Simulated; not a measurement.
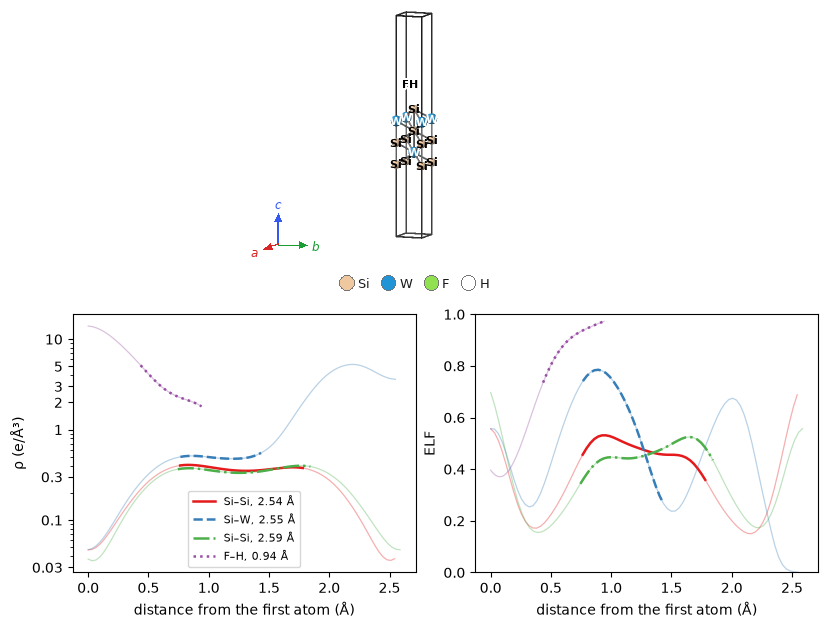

The picture shows: Si$_{4}$HW$_{2}$F (slab). Valence electron density and ELF along straight lines between neighbouring atoms. Thin, pale parts lie inside the atomic spheres. The structure is drawn too.

The calculation used an electronic-structure code, DFT PBEsol, scalar-relativistic, plane waves, PAW.

In a PAW calculation such maps are meaningful between the atoms, not at the nuclei.

Input

```
crystal:
  lattice:
    - [3.2024995638, 0.0, 0.0]
    - [0.0, 3.2024995638, 0.0]
    - [0.0, 0.0, 26.0448902232]
  atoms:
    - { symbol: Si, position: [0.0, 0.0, 0.3263596017] }
    - { symbol: W, position: [0.5, 0.5, 0.376024314] }
    - { symbol: Si, position: [0.0, 0.0, 0.4256890264] }
    - { symbol: Si, position: [0.5, 0.5, 0.4742041273] }
    - { symbol: W, position: [0.0, 0.0, 0.5235642933] }
    - { symbol: Si, position: [0.5, 0.5, 0.5718273336] }
    - { symbol: F, position: [0.0, 0.5, 0.6286522995] }
    - { symbol: H, position: [-0.2318678361, 0.5329124894, 0.6497696855] }
basis:
  ecutwfc: 420
kpoints:
  mp_grid: { grid: [9, 9, 1] }
hamiltonian:
  xc: pbesol
scf:
  occupations: { method: gaussian, width: 0.1 }
output:
  forces: true
  eigenvalues: true
  write_density: true
  write_potential: true
  elf: true
  volumetric_format: npy
relax:
  adjacent_minimum: "off"
  f_tol: 0.03
  max_steps: 70
  constraints: [{ sites: [0, 1, 2] }]
efield:
  axis: 3
  dipole_correction: true
  ramp_width: 0.04
```

Run with:

```sh
dft run input.yaml --threads 2 --pin off --max-ram 5120MiB --backend cpu --events-out ev --progress --plain --runs-dir out
```

The fields are those of the run's last geometry, not of the input's.

Compare the contacts.

Answer. Si–Si (2.54 Å): ρ at the midpoint is about 0.35 e/Å³; the ELF peaks at about 0.55 in the valence shell of Si, 1.0 Å from its nucleus, and is about 0.45 at the midpoint.
Si–W (2.55 Å): ρ at the midpoint is about 0.48 e/Å³; the ELF peaks at about 0.80 in the valence shell of Si, 0.9 Å from its nucleus, and is about 0.45 at the midpoint.
Si–Si (2.59 Å): ρ at the midpoint is about 0.33 e/Å³; the ELF peaks at about 0.55 in the valence shell of Si, 0.9 Å from its nucleus, and is about 0.45 at the midpoint.
F–H (0.94 Å): the density is about 4.6 e/Å³ at the midpoint; the ELF climbs to about 0.95 towards the hydrogen, as it does in any bond to H (an ordinary covalent bond to hydrogen).

Run time: the PBEsol relaxation behind this (8 atoms in its input) took 7 min (wall time) on 2 threads of Arm Neoverse V2, with a peak memory of 0.66 GiB. The host was shared, so the time is rough. The program was a development build.
